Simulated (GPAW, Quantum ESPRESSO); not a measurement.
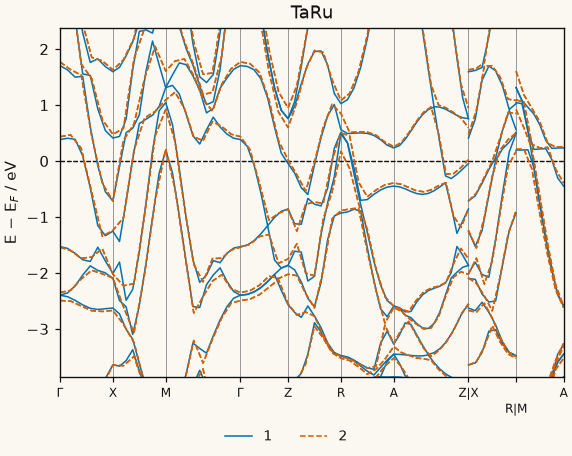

Band structures of TaRu, space group P4/mmm, 2 atoms in the cell (a = 3.053 Å, c = 3.389 Å (tetragonal axes)), by two methods on the same cell. Each is counted from its own Fermi level.

Question: Which curve is which? The methods: PBEsol+SOC (Quantum ESPRESSO), PBEsol (GPAW).

Answer: 1 is PBEsol (GPAW); 2 is PBEsol+SOC (Quantum ESPRESSO). PBEsol (GPAW) gives a metal and PBEsol+SOC (Quantum ESPRESSO) gives a metal. Spin-orbit coupling splits levels that are degenerate without it.

Settings. PBEsol (GPAW): PAW data sets generated in the run's folder for this functional, no spin polarisation, no spin-orbit coupling, 7×7×6 k mesh, 600 eV cutoff, Fermi-Dirac smearing of 0.05 eV (GPAW). PBEsol+SOC (Quantum ESPRESSO): PseudoDojo 0.4 FR PBE standard, spin-orbit coupling, no magnetisation, 9×9×8 k mesh, 1143 eV cutoff, Fermi-Dirac smearing of 0.05 eV (Quantum ESPRESSO 7.5).

The two runs differ in program as well. The cell is at −4 GPa in PBEsol+SOC (Quantum ESPRESSO) and −6 GPa in PBEsol (GPAW). PBEsol+SOC (Quantum ESPRESSO): the potentials were made for another functional.

Wall time with 2 atoms in the input: PBEsol band structure with spin-orbit coupling in Quantum ESPRESSO, 4.5 min on 2 MPI ranks. They ran on Arm Neoverse V2. The hosts were shared, so the times are rough.
